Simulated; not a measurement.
## Run report: C41O, single-point calculation (part 1 of 2)

The run: single-point calculation of C41O (slab, 42 atoms in the cell). Method and program: DFT PBE+D3(BJ), scalar-relativistic, plane waves, PAW, PAW set soft_1, no spin polarisation.

The structure derives from an entry of the Crystallography Open Database. Figures and captions count atoms from 1; the log counts them from 0 in places.

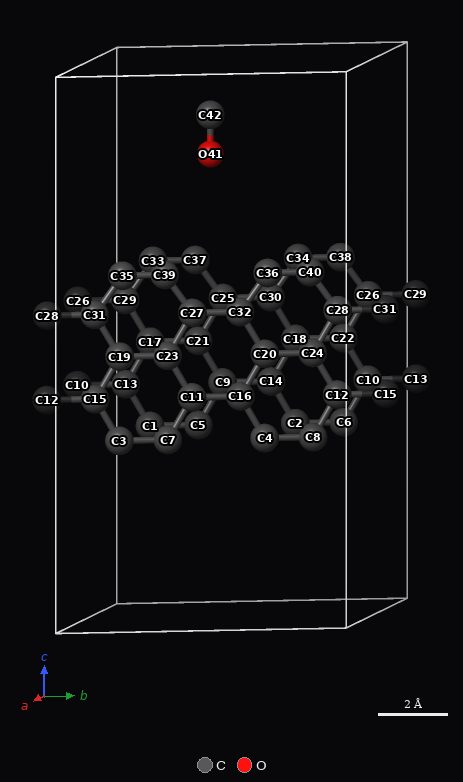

Fig. 1: The input geometry (ball-and-stick view of the cell of the calculation, with the vacuum cut short, seen slightly off an axis; neighbours outside the cell are drawn fainter; atoms are numbered from 1 in the order of the input).

### Summary

| quantity | value |
| --- | --- |
| outcome | converged |
| electrons treated | 170 |
| free energy | −10820.0729 eV |
| vacuum level above the Fermi level, top face | 5.65 eV |
| vacuum level above the Fermi level, bottom face | 6.52 eV |
| Fermi energy | −2.555 eV |
| gap on the k-point mesh | 0.010 eV |
| work function (upper face) | 5.65 eV |
| largest force (length of the vector) | 6.718 eV/Å |
| hardware | 4 threads of Intel Xeon @ 2.50GHz (Skylake/Cascade Lake), 32 GiB of memory available, shared host |
| wall time | 62 s (CPU time 4 min) |
| peak memory | 3.8 GiB |

### Remarks

Warnings of the run: the exchange-correlation potential is rough where the density is thin.

### The input
```yaml
crystal:
  lattice:
    - [7.2946484529, 0.0, 0.0]
    - [-3.3317658888, 7.8620301908, 0.0]
    - [0.0, 0.0, 23.5809581753]
  atoms:
    - { symbol: C, position: [0.250089967, 0.1666966556, 0.1696283913] }
    - { symbol: C, position: [0.250089967, 0.6666966556, 0.1696283913] }
    - { symbol: C, position: [0.750089967, 0.1666966556, 0.1696283913] }
    - { symbol: C, position: [0.750089967, 0.6666966556, 0.1696283913] }
    - { symbol: C, position: [0.2499100331, 0.3333033443, 0.1696283913] }
    - { symbol: C, position: [0.2499100331, 0.8333033443, 0.1696283913] }
    - { symbol: C, position: [0.7499100331, 0.3333033443, 0.1696283913] }
    - { symbol: C, position: [0.7499100331, 0.8333033444, 0.1696283913] }
    - { symbol: C, position: [0.250089967, 0.4166966556, 0.2218942371] }
    - { symbol: C, position: [0.250089967, 0.9166966556, 0.2218942371] }
    - { symbol: C, position: [0.750089967, 0.4166966556, 0.2218942371] }
    - { symbol: C, position: [0.750089967, 0.9166966556, 0.2218942371] }
    - { symbol: C, position: [0.249910033, 0.0833033444, 0.2218942371] }
    - { symbol: C, position: [0.2499100331, 0.5833033443, 0.2218942371] }
    - { symbol: C, position: [0.7499100331, 0.0833033444, 0.2218942371] }
    - { symbol: C, position: [0.749910033, 0.5833033443, 0.2218942371] }
    - { symbol: C, position: [0.2500106171, 0.1676584831, 0.2741412246] }
    - { symbol: C, position: [0.2500106171, 0.6676584831, 0.2741412246] }
    - { symbol: C, position: [0.7500106171, 0.1676584831, 0.2741412246] }
    - { symbol: C, position: [0.7500106171, 0.6676584831, 0.2741412246] }
    - { symbol: C, position: [0.2499893829, 0.3323415169, 0.2741412246] }
    - { symbol: C, position: [0.2499893829, 0.8323415169, 0.2741412246] }
    - { symbol: C, position: [0.7499893829, 0.3323415169, 0.2741412246] }
    - { symbol: C, position: [0.7499893829, 0.8323415169, 0.2741412246] }
    - { symbol: C, position: [0.250064313, 0.4183240206, 0.326619241] }
    - { symbol: C, position: [0.250064313, 0.9183240206, 0.326619241] }
    - { symbol: C, position: [0.750064313, 0.4183240206, 0.326619241] }
    - { symbol: C, position: [0.750064313, 0.9183240206, 0.326619241] }
    - { symbol: C, position: [0.249935687, 0.0816759794, 0.326619241] }
    - { symbol: C, position: [0.249935687, 0.5816759794, 0.326619241] }
    - { symbol: C, position: [0.749935687, 0.0816759794, 0.326619241] }
    - { symbol: C, position: [0.749935687, 0.5816759794, 0.326619241] }
    - { symbol: C, position: [0.2498811856, 0.177216764, 0.3744953072] }
    - { symbol: C, position: [0.2498811856, 0.677216764, 0.3744953072] }
    - { symbol: C, position: [0.7498811856, 0.177216764, 0.3744953072] }
    - { symbol: C, position: [0.7498811856, 0.677216764, 0.3744953072] }
    - { symbol: C, position: [0.2501188144, 0.322783236, 0.3744953072] }
    - { symbol: C, position: [0.2501188144, 0.822783236, 0.3744953072] }
    - { symbol: C, position: [0.7501188144, 0.322783236, 0.3744953072] }
    - { symbol: C, position: [0.7501188144, 0.822783236, 0.3744953072] }
    - { symbol: O, position: [0.4998811856, 0.427216764, 0.51443873] }
    - { symbol: C, position: [0.4998811856, 0.427216764, 0.5632068925] }
basis:
  ecutwfc: 420
kpoints:
  mp_grid: { grid: [4, 4, 1] }
hamiltonian:
  xc: pbe
  pseudopotentials: { kind: paw, paw: { folder: soft_1 } }
  dispersion: d3bj
scf:
  occupations: { method: gaussian, width: 0.05 }
output:
  forces: true
  eigenvalues: true
  write_density: true
  write_potential: true
  elf: true
  volumetric_format: npy
efield:
  axis: 3
  dipole_correction: true
  ramp_width: 0.04
```

Launch command:
```bash
dft run input.yaml --threads 4 --pin off --max-ram 12288MiB --backend cpu --events-out ev --progress --plain --runs-dir out
```

### The program's output
```
Engine: dft, x86_64-unknown-linux-gnu
Pseudopotentials: kind: paw
Pseudopotential: C, paw, valence charge 4, recommended cutoff 420 eV (normal), [file]
Pseudopotential: O, paw, valence charge 6, recommended cutoff 420 eV (normal), [file]
Functional definition: PBE
  parameter kappa = 0.804
  parameter beta = 0.06672455060314922
  exchange = pbe_x(kappa = kappa, mu = beta*pi^2/3)
  correlation = pbe_c(beta = beta)
Crystal: 42 atoms, lattice volume = 1352.386 Å³
Basis set: ecut = 420 eV, 26433 PW (Γ), exchange–correlation on 100×120×320 points (8 copies of the dense FFT grid, shifted against one another)
Bands: 127, of which v1, the nominal top of the filled ones, is band 85 counted from 1 (84 counted from 0)
Symmetry: 1 space group operations
Space group: P1 (ITA 1), of the structure as read, at distance tolerance 1.1e-4 Å
k-points: 10 of 16 (time reversal used)
Non-local potential: C, projectors of the file, l = 0: 2, l = 1: 2, l = 2: 1
Non-local potential: O, projectors of the file, l = 0: 2, l = 1: 2, l = 2: 1
PAW form: soft (Blöchl's): semilocal exchange-correlation on the pseudo side does not see the compensation charge
PAW one-centre angular grid: C, 110 points (default); XC on 64 Gauss nodes
PAW one-centre angular grid: O, 110 points (default); XC on 64 Gauss nodes
Initial wavefunctions: pseudopotential atomic-orbital guess
Functional: x = pbe(κ = 0.804, μ = 0.2195149727645171), c = pbe(β = 0.06672455060314922)
SCF iter   1: F=—  HF=-10844.454890 eV  |F-HF|=—  |Δ(HF+E_count)|=         —  Δρ=6.94e-2  dr2=6.22e1  ethr=3.10e-3  p=-0.000 e·Å  D=-5.65e-7 V/Å  ΔV_dip=0.00 eV  dr2_dipole=6.34e-2  V_vac-E_F(+/−)=8.34/8.34 eV  ⟨swp⟩=7.0  Hψ=6319  notcnv=0  defer=147
efield: sawtooth ramp at fractional position 0.8464 (placed from the atoms, in the widest stretch of the axis that holds none; the zero of the levels goes with the place), width 0.0400; the density the first Hamiltonian is built on has a dipole p = -0.000 e·Å; the dipole correction subtracts the counter field D = -5.65e-7 V/Å, which shifts the + side's vacuum level by +0.00 eV against the − side's; the planar-averaged density in the ramp window peaks in size at 6.9e-7 e/Å³
preconditioner: auto → LDOS  [insulator: Δε(μ)=0.049 eV  Ē_g=14.016 eV  σ=0.050 eV  W_gap=0.51  n_scr=168 (ndim 8)  ℏωp=13.1 eV  f_vac=0.617  D(μ)=6.16/eV (n_scr^D=12)  ε∞_Penn≈1.9  β→1.0]
SCF iter   2: F=—  HF=-10828.749340 eV  |F-HF|=—  |Δ(HF+E_count)|=    1.57e1  Δρ=4.38e-2  dr2=2.86e1  ethr=3.10e-3  p=1.071 e·Å  D=1.43e-1 V/Å  ΔV_dip=-3.38 eV  dr2_dipole=5.63e-1  V_vac-E_F(+/−)=3.20/6.58 eV  ⟨swp⟩=4.0  Hψ=3434  notcnv=0  defer=348
SCF iter   3: F=—  HF=-10824.548171 eV  |F-HF|=—  |Δ(HF+E_count)|=    4.20e0  Δρ=3.59e-2  dr2=1.73e1  ethr=3.10e-3  p=-0.060 e·Å  D=-8.06e-3 V/Å  ΔV_dip=0.19 eV  dr2_dipole=7.76e-3  V_vac-E_F(+/−)=7.00/6.81 eV  ⟨swp⟩=4.0  Hψ=3786  notcnv=0  defer=338
SCF iter   4: F=—  HF=-10820.201684 eV  |F-HF|=—  |Δ(HF+E_count)|=    4.35e0  Δρ=5.88e-3  dr2=7.13e-1  ethr=3.10e-3  p=0.256 e·Å  D=3.43e-2 V/Å  ΔV_dip=-0.81 eV  dr2_dipole=9.01e-3  V_vac-E_F(+/−)=6.00/6.80 eV  ⟨swp⟩=3.0  Hψ=2673  notcnv=0  defer=338
SCF iter   5: F=—  HF=-10820.076726 eV  |F-HF|=—  |Δ(HF+E_count)|=   1.25e-1  Δρ=1.20e-3  dr2=3.84e-2  ethr=4.19e-4  p=0.341 e·Å  D=4.56e-2 V/Å  ΔV_dip=-1.08 eV  dr2_dipole=7.27e-3  V_vac-E_F(+/−)=5.59/6.67 eV  ⟨swp⟩=2.0  Hψ=2402  notcnv=0  defer=338
SCF iter   6: F=—  HF=-10820.074014 eV  |F-HF|=—  |Δ(HF+E_count)|=   2.71e-3  Δρ=5.41e-4  dr2=1.05e-2  ethr=2.26e-5  p=0.315 e·Å  D=4.21e-2 V/Å  ΔV_dip=-0.99 eV  dr2_dipole=2.75e-3  V_vac-E_F(+/−)=5.59/6.59 eV  ⟨swp⟩=2.0  Hψ=1565  notcnv=0  defer=338
SCF iter   7: F=—  HF=-10820.072993 eV  |F-HF|=—  |Δ(HF+E_count)|=   1.02e-3  Δρ=2.39e-4  dr2=2.58e-3  ethr=6.16e-6  p=0.293 e·Å  D=3.92e-2 V/Å  ΔV_dip=-0.92 eV  dr2_dipole=7.74e-4  V_vac-E_F(+/−)=5.63/6.55 eV  ⟨swp⟩=2.0  Hψ=1777  notcnv=0  defer=338
SCF iter   8: F=—  HF=-10820.072794 eV  |F-HF|=—  |Δ(HF+E_count)|=   1.99e-4  Δρ=8.11e-5  dr2=3.95e-4  ethr=1.52e-6  p=0.281 e·Å  D=3.77e-2 V/Å  ΔV_dip=-0.89 eV  dr2_dipole=1.33e-4  V_vac-E_F(+/−)=5.64/6.53 eV  ⟨swp⟩=2.0  Hψ=1425  notcnv=0  defer=338
SCF iter   9: F=—  HF=-10820.072787 eV  |F-HF|=—  |Δ(HF+E_count)|=   6.92e-6  Δρ=3.89e-5  dr2=6.78e-5  ethr=2.32e-7  p=0.276 e·Å  D=3.69e-2 V/Å  ΔV_dip=-0.87 eV  dr2_dipole=9.75e-6  V_vac-E_F(+/−)=5.65/6.52 eV  ⟨swp⟩=2.0  Hψ=1531  notcnv=0  defer=338
SCF iter  10: F=—  HF=-10820.072918 eV  |F-HF|=—  |Δ(HF+E_count)|=   1.31e-4  Δρ=1.58e-5  dr2=7.74e-6  ethr=3.99e-8  p=0.276 e·Å  D=3.69e-2 V/Å  ΔV_dip=-0.87 eV  dr2_dipole=8.66e-7  V_vac-E_F(+/−)=5.65/6.52 eV  ⟨swp⟩=2.0  Hψ=1471  notcnv=0  defer=338
SCF iter  11: F=—  HF=-10820.072920 eV  |F-HF|=—  |Δ(HF+E_count)|=   2.20e-6  Δρ=2.78e-6  dr2=1.86e-7  ethr=4.55e-9  p=0.276 e·Å  D=3.69e-2 V/Å  ΔV_dip=-0.87 eV  dr2_dipole=1.69e-8  V_vac-E_F(+/−)=5.65/6.52 eV  ⟨swp⟩=2.0  Hψ=1784  notcnv=0  defer=338
SCF iter  12: F=-10820.072920 eV  HF=-10820.072920 eV  |F-HF|=4.80e-8  |Δ(HF+E_count)|=   2.57e-7  Δρ=1.28e-6  dr2=4.44e-8  ethr=5.88e-11  p=0.276 e·Å  D=3.69e-2 V/Å  ΔV_dip=-0.87 eV  dr2_dipole=2.80e-9  V_vac-E_F(+/−)=5.65/6.52 eV  ⟨swp⟩=36.0  Hψ=15215  notcnv=0
SCF 1 converged in 12 iterations: F = -10820.072920 eV  dr2 = 4.44e-8
  greatest PAW one-centre occupation: 0.892 electrons in one spin orbital (limit 2), on the O atom at site 40 (counted from 0), in its partial waves of l = 0
```

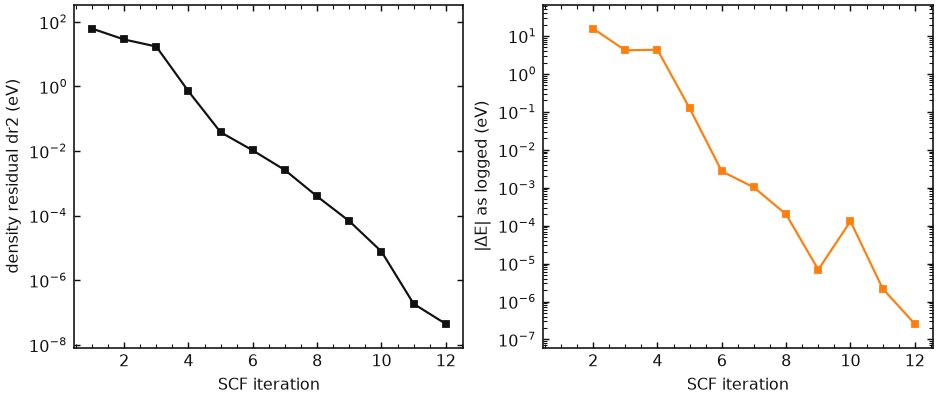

Fig. 2: Convergence of the self-consistent field: density residual dr2 and size of the energy change against the SCF iteration. The residual falls at every step.

```
WARN: The output density's exchange-correlation potential varies sharply where the density is thin. Do not read a vacuum level from v_tot or v_xc, or from such a field of the output density. On a cell that repeats whose density bears no net charge and no dipole along the vacuum's axis use v_es (v_loc + v_h of the components); under efield.dipole_correction with no amplitude use v_es + v_field, which holds any external_charges[].barrier, or the levels of the report's work_function block, which leave it out; under a non-zero efield.amplitude the vacuum is tilted and has no level; on a cell that repeats and bears such a dipole with no correction it is tilted too, and efield.dipole_correction with no amplitude gives each side of its ramp a level where efield: is served; in a cell that repeats whose density bears a net charge (total_charge, or a fill off its count) it is curved and has none; of a slab under crystal.periodic whose density bears no net charge use v_es, which has a level on each side, short of where the two are joined; of another it falls or rises all the way out and has none; of a slab beside external_charges read slab_vacuum_level instead, which it has where they leave it neutral. The grid or the basis barely resolves most such structure, and the values can differ between equally converged runs; as a rule a tighter scf.convergence.dr2_threshold does not remove it. Where the density itself ripples (under the LDA too) a higher basis.ecutwfc lessens it. The files hold the spikes' plane waves up to the density's cutoff. Files: v_tot_of_output_density and the like, and their columns of v_z.tsv (output.write_potential); v_xc_of_output_density and the like, and their columns of v_comp_z.tsv (output.write_potential_components). Measured: with its Gaussian average of σ = 0.25 Å subtracted twice, the exchange-correlation potential is over 0.1 eV at 986 of the grid points where the equally averaged density (valence and model cores) is under 1e-3 e/Å³, and 0.709 eV at the most among them, at an averaged density of 9.4e-4 e/Å³. The input density's (outcome.potential() and, of a run that writes arrays, v_tot and v_xc) is over 0.1 eV, so measured, at 986 points of its own thin density, 0.709 eV at the most. See output.write_potential in the manual, Limitations
SCF converged after 12 iterations
Free energy (F): -10820.072920 eV
Harris-Foulkes:  -10820.072920 eV  (|F-HF|=4.80e-8)
Internal energy: -10820.057077 eV  (E = F + TS)
E sigma→0 (E₀):  -10820.064999 eV
Entropy (-TS):   -0.015843 eV (-0.377 meV/atom)
Fermi energy:    -2.555351 eV
Dipole field:    D = 0.036841 V/Å  (p = 0.275344 e·Å, saw-weighted, corrected)
Work function:   Φ+ = 5.6480 eV   Φ− = 6.5168 eV
Levels:          The Fermi level and band energies are counted from a zero that moves with the ramp; work functions are not
--- Per-component energies (eV) ---
  E_band       = -1815.697765
  E_kinetic    = 3712.895706
  E_local      = -92356.774012  (includes V_loc(G=0)·N_el)
  E_nonlocal   = 1025.878509
  E_hartree    = 44280.532511
  E_xc         = -1958.775157
  E_vxc        = -2410.510241  (∫ρ·V_xc dr)
  E_paw        = -4262.471059  (= ΣΔE_a)
  E_vpaw       = -359.754222  (= ΣTr[D̂ρ^β])
  E_aug_tail   = 0.001445  (compensation charges beyond the density's cutoff)
  E_efield     = 0.005072  (sawtooth field / dipole correction)
  E_vefield    = 11.490449  (∫n·V_field dr)
  E_ewald      = 38743.384162
  E_disp       = -4.734255  (pairwise vdW)
  E_smearing   = -0.015843  (= −TS)
  E_closure    = -0.000000  (closes the sum)
  Σ components = -10820.072920   (vs F -10820.072920, Δ=0.00e0)
```
